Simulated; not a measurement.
# PbS: bulk modulus by level of theory

**What was measured.** The bulk modulus of PbS (Galena) (Fm-3m) is reported as 51 GPa (arxiv:cond-mat/0210013). The runs below try to reproduce it.

```
Pb S
1.0
     0.00000    2.96575    2.96575
     2.96575    0.00000    2.96575
     2.96575    2.96575    0.00000
Pb S
1 1
Cartesian
  0.0000 0.0000 0.0000
  2.9657 2.9657 2.9657
```

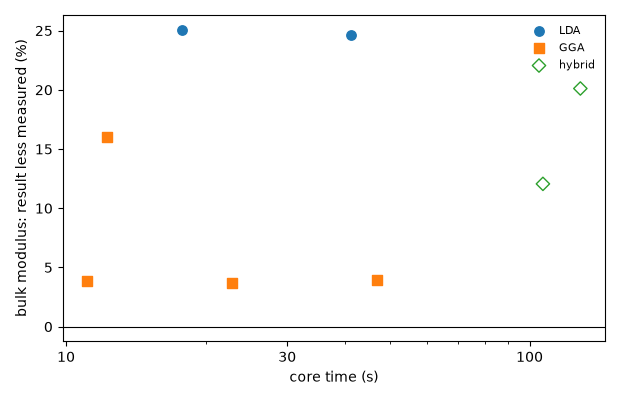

Miss against cost for the timed runs; open symbols mark coarse meshes.

| rung | level | program and potentials | cutoff (eV) | k mesh | smearing | spin | core time | chip | bulk modulus (GPa) | miss | notes |
| --- | --- | --- | --- | --- | --- | --- | --- | --- | --- | --- | --- |
| GGA | PBE | unnamed code, built-in PAW large core | 420 | 8 × 8 × 8 | fermi-dirac 0.05 | off | 11 s | Arm Neoverse V1 | 53.0 | +3.9 % | - |
| GGA | PBEsol | unnamed code, built-in PAW | 420 | 8 × 8 × 8 | fermi-dirac 0.05 | off | 12 s | Arm Neoverse V1 | 59.2 | +16.1 % | potentials made for PBE, which the program adapts in part |
| LDA | LDA | unnamed code, PseudoDojo LDA | 762 | 8 × 8 × 8 | fermi-dirac 0.05 | off | 18 s | Arm Neoverse V1 | 63.8 | +25.1 % | - |
| GGA | PBE | unnamed code, built-in PAW, small cores where the set has them | 420 | 8 × 8 × 8 | gaussian 0.02 | collinear, ferromagnetic start | 23 s | Arm Neoverse V2 | 52.9 | +3.7 % | - |
| LDA | LDA | unnamed code, JTH PAW LDA | 1800 | 8 × 8 × 8 | fermi-dirac 0.05 | off | 41 s | INTEL XEON PLATINUM 8581C Emerald Rapids | 63.6 | +24.7 % | - |
| GGA | PBE | unnamed code, PseudoDojo stringent | 1197 | 8 × 8 × 8 | fermi-dirac 0.05 | off | 47 s | Arm Neoverse V1 | 53.0 | +3.9 % | - |
| hybrid | CAM-B3LYP | unnamed code, built-in PAW | 420 | 4 × 4 × 4 | fermi-dirac 0.05 | off | 1.8 min | Arm Neoverse V2 | 57.1 | +12.0 % | coarse mesh; potentials made for PBE, which the program adapts in part |
| hybrid | HISS | unnamed code, built-in PAW | 420 | 4 × 4 × 4 | fermi-dirac 0.05 | off | 2.1 min | Arm Neoverse V2 | 61.3 | +20.2 % | coarse mesh; potentials made for PBE, which the program adapts in part |

Times are single runs on shared hosts and different chips, so they are rough; meshes, cutoffs and the tasks' sizes weigh on the time. Task: equation of state. Smearing widths are in eV. The cell comes from a database and isn't always the measured one. Meshes differ between rows, which moves values too. Meshes are those of the run's cell of 2 atoms unless a note names another. Misses use the values as printed. Runs on faulty files, with rough fits or with known faults for this quantity aren't shown. No row holds spin-orbit coupling.

By rung: LDA 63.6 to 63.8; GGA 52.9 to 59.2; hybrid on coarse meshes 57.1 to 61.3 (GPa). Measured: 51 GPa (arxiv:cond-mat/0210013). Closest, coarse meshes and atomic bases left aside, is PBE with the program, built-in PAW, small cores where the set has them (+3.7 %). The runs are for a static lattice, while measurements hold temperature and zero-point motion.
